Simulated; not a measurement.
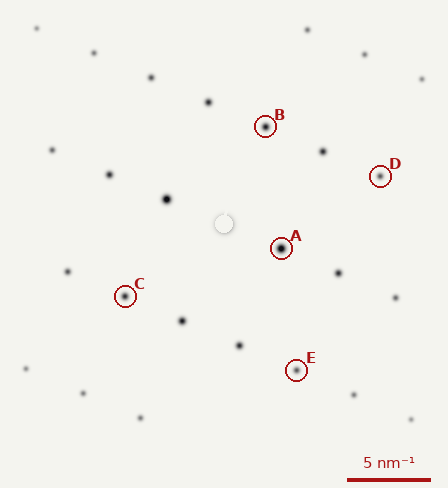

Computed electron diffraction pattern, 200 kV, single scattering only, B = 0.5 Å². The zone axis points towards the electron source and the pattern is seen from the source side.

Crystal: Cd, space group P6_3/mmc (No. 194), a = 3.142 Å, c = 10.651 Å (hexagonal axes). Structure: the end point of a relaxation with DFT PBE, scalar-relativistic, plane waves, PAW.

Spot A is indexed 0 0 -4 and spot B -1 2 0.

Give hkl for C, D, E.

C = −A − B = 1 -2 4 (d = 1.353 Å). D = 2A + B = -1 2 -8 (d = 1.016 Å). E = 2A − B = 1 -2 -8 (d = 1.016 Å).

Find the zone axis.

The cross product of A and B is parallel to [210]; every spot obeys hu + kv + lw = 0.

What are the spacings of A and B and the angle between them?

d(A) = 2.663 Å, d(B) = 1.571 Å, and the angle is 90.0°.

Cost: the PBE cell relaxation behind this (4 atoms in its input) took 2.6 min of wall time on one thread (processor not recorded). The program was a development build.
